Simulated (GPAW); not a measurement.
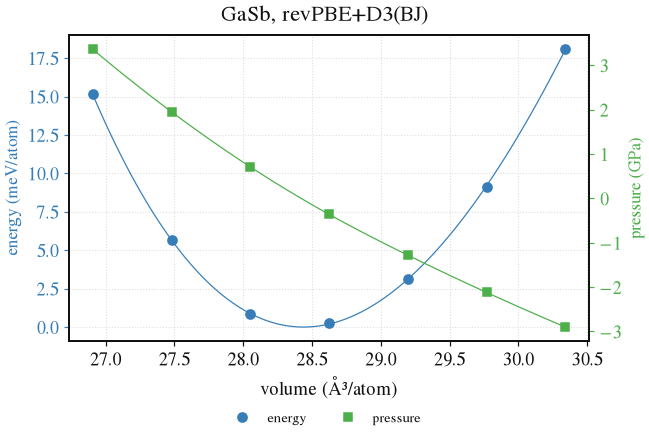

Plotted: energy and pressure against volume for GaSb, space group F-43m (No. 216).

Cell as given: a = 4.326 Å, b = 4.326 Å, c = 4.326 Å, α = 60.00°, β = 60.00°, γ = 60.00°; 2 atoms.

How it was computed, with GPAW 26.7.0: PAW DFT in plane waves, on a grid or in atomic orbitals, no spin polarisation; energies at scaled volumes of the given cell, shape and fractions fixed, counted from the fit's minimum, third-order Birch-Murnaghan fit. Level: revPBE with D3(BJ).

```csv
setting,value
k mesh,6×6×6
occupations,Fermi–Dirac
smearing width,0.05 eV
potentials,GPAW PAW data sets (gpaw data 1.2.1)
wave cutoff,600 eV
program settings,basis pw
```

Give the values behind the plot as a table.

| volume (Å³/atom) | energy (meV/atom) | pressure (GPa) |
| --- | --- | --- |
| 26.91 | 15.14 | 3.36 |
| 27.48 | 5.65 | 1.95 |
| 28.05 | 0.87 | 0.71 |
| 28.62 | 0.23 | −0.36 |
| 29.20 | 3.13 | −1.28 |
| 29.77 | 9.14 | −2.12 |
| 30.34 | 18.07 | −2.90 |

Time and hardware: the revPBE+D3(BJ) equation of state behind this (2 atoms in its input) took 56 s of wall time on one thread of Arm Neoverse V2. The host was shared with other jobs.
